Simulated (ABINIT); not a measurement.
## Effective mass calculation of MoTe$_{2}$ (part 3 of 3)

The same run, continued: MoTe$_{2}$ (3 atoms in the cell); Kohn-Sham DFT of a periodic cell, LDA, PseudoDojo NC SR LDA v0.4.1 standard, no spin polarisation (ABINIT 10.8.3); cutoff 952.4 eV, 6×6×1 k-mesh, fixed occupations. The structure derives from a Materials Project entry.

Geometry of the input (Å; fractional positions):
```
3.5602  0.0000  0.0000
-1.7801  3.0833  0.0000
0.0000  0.0000  17.5241
Te 0.3333  0.6667  0.1021
Te 0.3333  0.6667  0.8979
Mo 0.0000  0.0000  0.0000
```

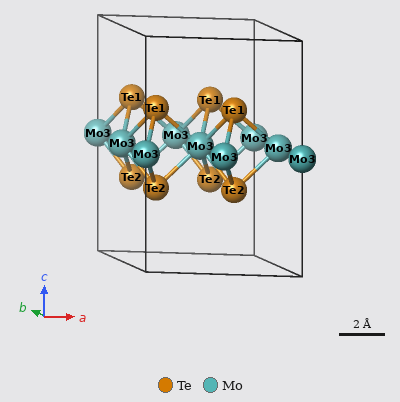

The input geometry (ball-and-stick view of the 2 × 2 repeat of the cell, with the vacuum cut short, seen slightly off an axis; atoms are numbered from 1 in the order of the input). An atom can appear more than once, as a periodic image.

### Log, continued
```
    Band(s)    23,
    are not band extrema, but saddle points;
    the transport equivalent formalism breaks down in these conditions.
    The associated tensor(s) will therefore not be printed.
...

 K-point ( 0.286, 0.286, 0.000) | band =    23
 Effective mass tensor:
     *** SADDLE POINT: TRANSPORT EQV. EFF. MASS NOT DEFINED (see WARNING above) ***
 Angular average effective mass 1/(<1/m>)=  -6.2440518982
 Angular average effective mass for Frohlich model (<m**0.5>)**2= -10.3513373281
 Effective masses along directions: (cart. coord. / red. coord. -> eff. mass)
    1:   1.000000  0.000000  0.000000 /   0.894427 -0.447214  0.000000 ->  -3.9188891880
    2:   0.000000  1.000000  0.000000 /   0.000000  1.000000  0.000000 ->  -4.4384705834
    3:   0.000000  0.000000  1.000000 /   0.000000  0.000000  1.000000 -> **************
    4:   0.707107  0.707107  0.000000 /   0.939071  0.343724  0.000000 ->  -4.6648477890
    5:   0.577350  0.577350  0.577350 /   0.198569  0.072681  0.977388 ->  -6.9975981752

 K-point ( 0.286, 0.286, 0.000) | band =    24
 Effective mass tensor:
              1.8595048667              0.8696405925              0.0005387871
              0.8696405925              2.8636903964              0.0015114459
              0.0005387871              0.0015114459          12427.6418097230
 Effective mass tensor eigenvalues:
              1.3574204038              3.3657748590          12427.6418097232
 Angular average effective mass 1/(<1/m>)=   2.9016898296
 Angular average effective mass for Frohlich model (<m**0.5>)**2=   5.0548319898
 Effective masses along directions: (cart. coord. / red. coord. -> eff. mass)
    1:   1.000000  0.000000  0.000000 /   0.894427 -0.447214  0.000000 ->   1.5954139017
    2:   0.000000  1.000000  0.000000 /   0.000000  1.000000  0.000000 ->   2.4569827970
    3:   0.000000  0.000000  1.000000 /   0.000000  0.000000  1.000000 -> **************
    4:   0.707107  0.707107  0.000000 /   0.939071  0.343724  0.000000 ->   3.0622674440
    5:   0.577350  0.577350  0.577350 /   0.198569  0.072681  0.977388 ->   4.5928359475

 END OF EFFECTIVE MASSES SECTION

================================================================================

 ---- first-order wavefunction calculations are completed ----

 Total localisation tensor (bohr^2) in cartesian coordinates
  WARNING : still subject to testing - especially symmetries.
      direction              matrix element
   alpha     beta       real part   imaginary part
     1        1       1.7288831899   -0.0000000000
     1        2      -0.5989028733    0.0000000000
     1        3       0.0000000000    0.0000000000
     2        1      -0.5989028733    0.0000000000
     2        2       1.0373302054   -0.0000000000
     2        3       0.0000000000    0.0000000000
     3        1       0.0000000000    0.0000000000
     3        2       0.0000000000    0.0000000000
     3        3       0.9874230730   -0.0000000000

 respfn : d/dk was computed, but no 2DTE, so no DDB output.

== END DATASET(S) ==============================================================
================================================================================

 -outvars: echo values of variables after computation  --------
            acell      1.8897261259E+00  1.8897261259E+00  1.8897261259E+00 Bohr
           etotal1    -2.7965602300E+02
           etotal3    -3.1723468284E+00
            fcart1     2.6681522672E-29  1.5404584297E-29 -6.9814145710E-03
                      -1.3340761336E-29 -7.7022921486E-30  6.9814145710E-03
                      -1.3340761336E-29 -7.7022921486E-30 -2.8912057933E-19
            rprim      3.5602328140E+00  0.0000000000E+00  0.0000000000E+00
                      -1.7801164070E+00  3.0832520603E+00  0.0000000000E+00
                       0.0000000000E+00  0.0000000000E+00  1.7524057820E+01
           strten1     6.9916263032E-05  6.9916263050E-05  4.1585551238E-05
                       0.0000000000E+00  0.0000000000E+00  0.0000000000E+00
           xangst     -1.0684223667E-16  2.0555013735E+00  1.7899870002E+00
                      -1.0684223667E-16  2.0555013735E+00  1.5734070820E+01
                       0.0000000000E+00  0.0000000000E+00  0.0000000000E+00
             xred      3.3333333333E-01  6.6666666667E-01  1.0214455000E-01
                       3.3333333333E-01  6.6666666667E-01  8.9785545000E-01
                       0.0000000000E+00  0.0000000000E+00  0.0000000000E+00
 Calculation completed.
```

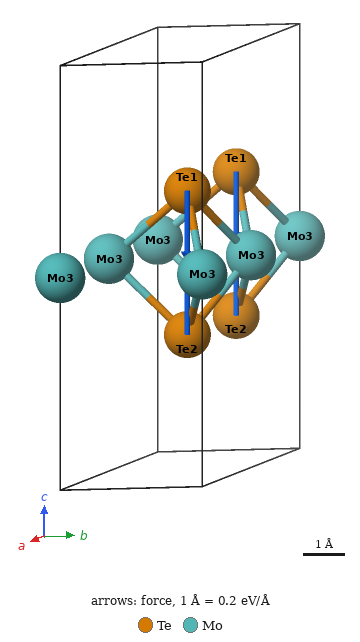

Forces on the atoms as blue arrows (ball-and-stick view of the 2 × 1 repeat of the cell, with the vacuum cut short, seen slightly off an axis; atoms are numbered from 1 in the order of the input). The largest act on Te1, Te2 (0.36 eV/Å). The geometry is not a stationary point of this energy.

### Key numbers

| quantity | value |
| --- | --- |
| outcome | converged |
| space group (tolerance 0.01 Å) | P-6m2 (187) |
| electrons treated | 46 |
| free energy | −7609.8281 eV |
| Fermi energy | −0.232 eV |
| pressure | −1.78 GPa |
| largest force (length of the vector) | 0.359 eV/Å |
| wall time | 4.9 min |
| peak memory | 0.65 GiB |

Points of doubt noted for this run: mesh point may not be the band extremum.

Hardware: one thread of Arm Neoverse V2. The host was shared with other jobs.
